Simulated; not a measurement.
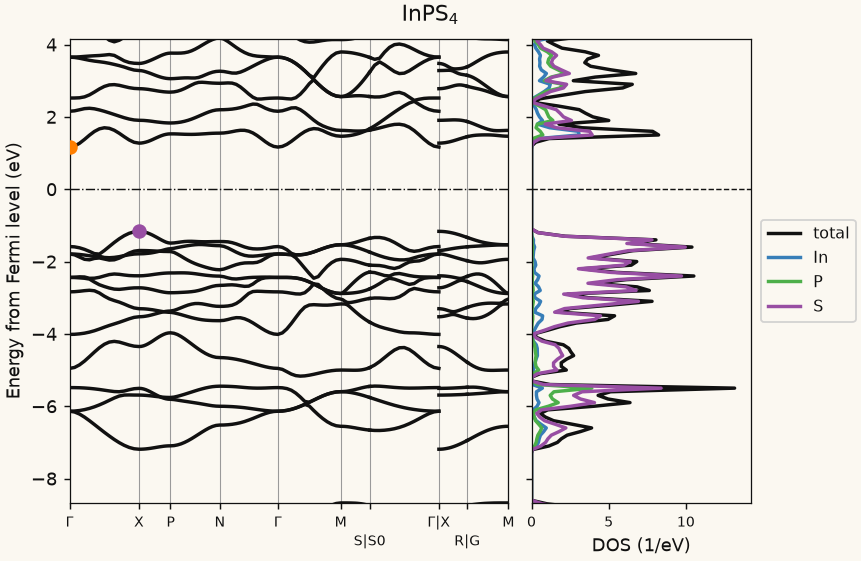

Band structure and density of states of InPS₄, space group I-4, 6 atoms in the cell. Computed with an electronic-structure code: DFT PBE, scalar-relativistic, plane waves, PAW, no spin polarisation, 8×8×8 k mesh, 420 eV cutoff, Gaussian smearing of 0.02 eV. Energies are counted from the Fermi level. The partial curves are projected on Löwdin-orthogonalised atomic shells.

The bands leave a gap. The gap along this path is 2.33 eV and indirect, from the valence-band top at X to the conduction-band bottom at Γ; the smallest direct gap is 2.44 eV, at X. The top valence level at X is a single band, not degenerate (spin aside). The top valence band spans 0.7 eV and the lowest conduction band 0.6 eV. The direct gaps are 2.44 eV at X, 3.02 eV at P and 3.00 eV at M.

Cost: the PBE single point behind this (6 atoms in its input) took 2.9 min (wall time) on one thread of Intel Xeon Platinum 8488C (Sapphire Rapids). The host was shared, so the time is rough. The program was a development build.
